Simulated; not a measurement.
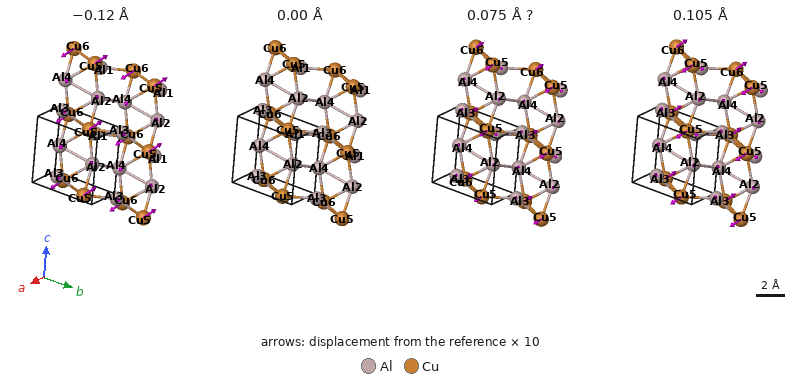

A scan of a crystal of Al₂Cu (I4/mcm): a normal mode at the zone centre (one arbitrary combination within a set of 2 degenerate modes) is frozen in with the cell fixed, the amplitude being the largest displacement of an atom. Style: ball-and-stick. Shown: the cell of the calculation, repeated 1 × 2 × 2 with one cell outlined, slightly off an axis. Purple arrows: displacements from the reference.

Level of theory: DFT PBEsol, scalar-relativistic, plane waves, PAW. (plane-wave cutoff 420 eV; k-point mesh 12 × 12 × 12; occupations gaussian; smearing width 0.15 eV; no spin polarisation). Energies (free energies at the smearing named) are counted from the relaxed crystal.

```json
{"largest displacement (Å)": "−0.120", "E − E(ref) (meV/cell)": "79.1"}
{"largest displacement (Å)": "−0.060", "E − E(ref) (meV/cell)": "19.7"}
{"largest displacement (Å)": "0.000", "E − E(ref) (meV/cell)": "0.0"}
{"largest displacement (Å)": "0.015", "E − E(ref) (meV/cell)": "1.2"}
{"largest displacement (Å)": "0.030", "E − E(ref) (meV/cell)": "4.9"}
{"largest displacement (Å)": "0.045", "E − E(ref) (meV/cell)": "11.1"}
{"largest displacement (Å)": "0.075", "E − E(ref) (meV/cell)": "?"}
{"largest displacement (Å)": "0.090", "E − E(ref) (meV/cell)": "44.4"}
{"largest displacement (Å)": "0.105", "E − E(ref) (meV/cell)": "60.5"}
```

Q: Fill in the missing row.

A: A straight line between the two neighbours gives 33.3 meV/cell. A cubic through the four nearest rows (0.030, 0.045, 0.090, 0.105) gives, with Lagrange weights, (−0.2000)(4.9) + (0.5000)(11.1) + (1.0000)(44.4) + (−0.3000)(60.5) = 30.8 meV/cell. The calculation gives 30.8 meV/cell, so the cubic is right to the digits shown and the straight line 2.5 meV/cell too high, as the curve bends upwards here.

The whole profile:

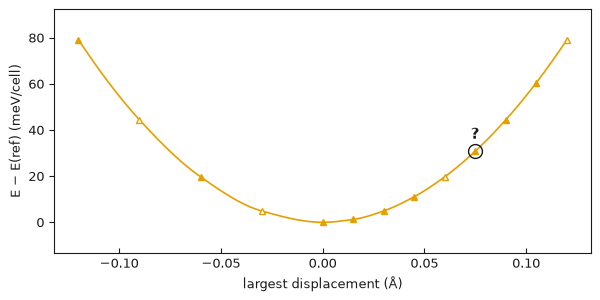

Wall times, where recorded: PBEsol single point (9 runs, 6 atoms), 15 to 58 s each; PBEsol phonon run, 5.2 min. They ran on 2 threads of Arm Neoverse V1. Launch command: `dft run input.yaml --threads 2 --pin off --max-ram 5120MiB --backend cpu --events-out ev --progress --plain --runs-dir out`. This isn't a like-for-like benchmark. The hosts were shared, so the times are rough. The program was a development build.
